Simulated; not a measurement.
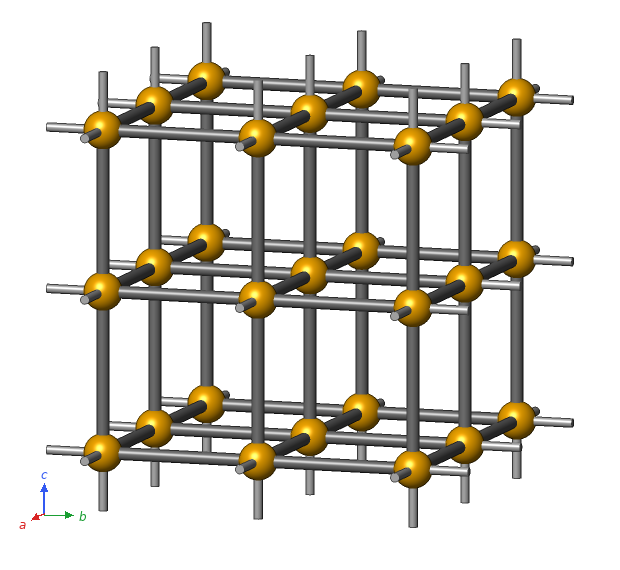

A cut-out of a periodic net derived from a crystal structure. Nodes are coloured by topological kind. Short stubs are edges that leave the cut-out.

> Classify the net: periodicity, connectivity, name.

A uninodal 6-connected, three-periodic net. It is the pcu net, known from NaCl, ReO3 and the B-X framework of perovskite.

> Give point symbol and coordination sequence.

4^12.6^3, sequence 6, 18, 38, 66, 102, 146.

The net was derived as follows. The compound is NaTaO3 (space group Pm-3m, No. 221), taken as a calculation's input that goes back to an entry of the Crystallography Open Database (an earlier step may have relaxed or displaced it). Bonds are taken as O–Ta below 2.2 Å; Na is left out of the net, as the electropositive filling of the structure; no other contact counts. Simplification: prune 0- and 1-connected atoms, fold 2-connected ones into links. Ta is a 6-connected node. O becomes part of the edges.

Cost: the LDA single point behind this (5 atoms in its input) took 3.6 s of wall time on one thread (processor not recorded). Launch command: `dft run input.yaml --threads 1 --pin off --max-ram 1228MiB --backend cpu --events-out ev --progress --plain --runs-dir out`. The program was a development build.
